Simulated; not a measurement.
Structure data:

```yaml
crystal:
  lattice:
    - [2.75864, 0.00000, 0.00000]
    - [-1.37932, 2.38905, 0.00000]
    - [0.00000, 0.00000, 2.77002]
  atoms:
    - { symbol: Ti, position: [0.66667, 0.33333, 0.50000] }
    - { symbol: O, position: [0.00000, 0.00000, 0.00000] }
```

Q: Summarise the structure in words.

A: The solid is TiO. It takes space group P-6m2 (No. 187) on a primitive hexagonal lattice. Its structure type: tungsten carbide (WC) type. Counting shared atoms by their share gives 1 Ti, 1 O, or 2 atoms. Each Ti has eight Ti and six O (2.76 to 2.77 Å to Ti, 2.11 Å to O). O bonds to six Ti in a trigonal prismatic arrangement at 2.11 Å. The bonds build a three-dimensional framework.

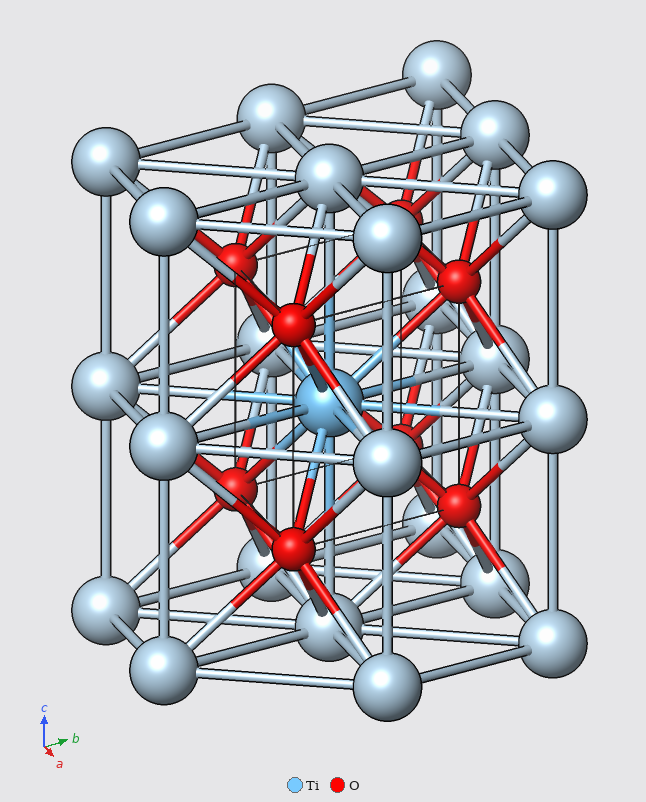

The image is a ball-and-stick drawing of a crystal, viewed slightly off an axis. The conventional unit cell is outlined; an atom on or near a face, edge or corner is repeated at each equivalent position. Bonds that leave the box are completed with the atoms at their other ends, in fainter colours. Colours: titanium blue, oxygen red.

The model was built from a structure based on an entry of the Crystallography Open Database. It was relaxed at fixed volume with the program, DFT PBEsol, scalar-relativistic, plane waves, PAW.

At this level of theory the cell isn't at rest (compressed, at 8 GPa), so its distances can differ from those at equilibrium, the more so the softer the solid.

Timing: a run of the PBEsol fixed-volume relaxation behind this (2 atoms in its input) needed 18 s (wall time) on one thread of Intel Xeon 6975P-C (Granite Rapids), with a peak memory of 0.44 GiB. The command was `dft run input.yaml --threads 1 --pin off --max-ram 2560MiB --backend cpu --events-out ev --progress --plain --runs-dir out`. The host was shared, and the program was a development build.
